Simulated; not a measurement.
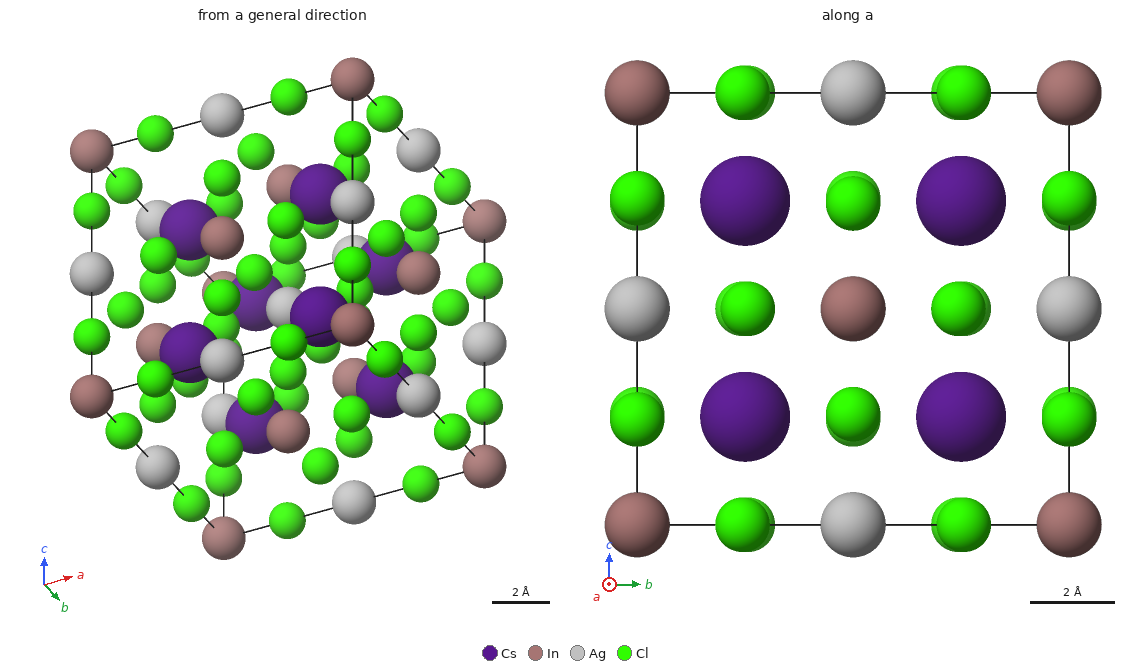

Crystal structure, spheres-only style, seen from a general direction and along the a axis. Thin lines show the conventional unit cell, with boundary atoms drawn in all their periodic places.

Lattice: a = 10.38 Å, b = 10.38 Å, c = 10.38 Å, α = 90.00°, β = 90.00°, γ = 90.00°.

The composition is Cs₂InAgCl₆.

Q: Which of the Bravais lattices applies?

A: Face-centred cubic.

Q: State the space group and its number.

A: Fm-3m (No. 225), with Cs on 8c, In on 4a, Ag on 4b and Cl on 24e.

Q: Identify the structure type.

A: Double perovskite (elpasolite, K₂NaAlF₆ type).

Provenance: a measured structure from the Crystallography Open Database. Earlier steps of the study may have refined or changed the cell and positions. A calculation with the program used it as input.

A run of the calculation behind this (10 atoms in its input, 3 SCF iterations) took 16 s of wall time on 2 threads of Arm Neoverse V2, with a peak memory of 0.65 GiB. The host was shared, and the program was a development build.
